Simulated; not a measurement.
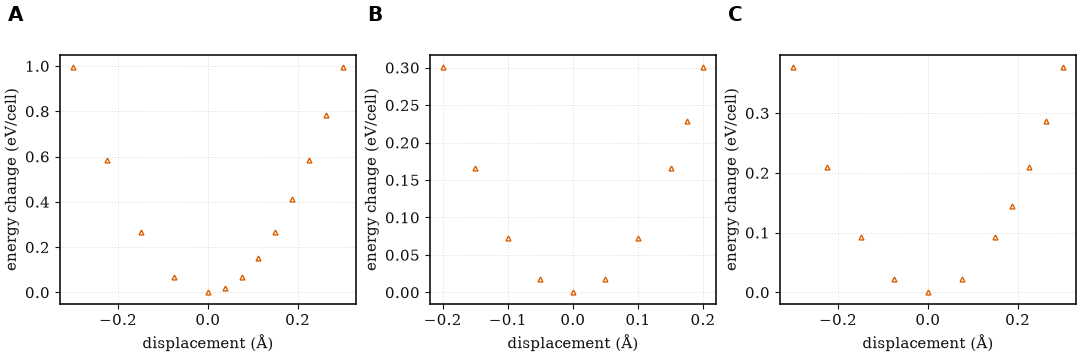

Each panel shows the energy change against displacement for one of these solids: BN, F-43m (No. 216), 5.9 Å³/atom, moved element B, direction [0.0, 0.0, 1.0]; ScAl₂, Fd-3m (No. 227), 18.0 Å³/atom, moved element Al, direction [0.0, -0.70711, -0.70711]; TaN, P-6m2 (No. 187), 10.8 Å³/atom, moved element N, direction [0.0, 0.0, -1.0].

Computed with an electronic-structure code: all atoms of one element of a crystal moved along a line, all else fixed, by plane-wave density functional theory with PAW datasets, free energies less that of the undisturbed cell, pressure positive in compression; scalar-relativistic. Level: r2SCAN, no spin polarisation.

### Match the panels to the solids.

A is BN (energy change from 0.0000 eV/cell to 0.9970 eV/cell); B is TaN (energy change from 0.0000 eV/cell to 0.3013 eV/cell); C is ScAl₂ (energy change from 0.0000 eV/cell to 0.3777 eV/cell).

Timing: 22 of the runs behind this (r2SCAN single point; inputs of 2 to 6 atoms) took 0.91 to 61 s of wall time each (median 30 s), on 1 to 2 threads of various AMD EPYC, Arm Neoverse and Intel Xeon processors. The hosts were shared, so the times are rough. The program was a development build.
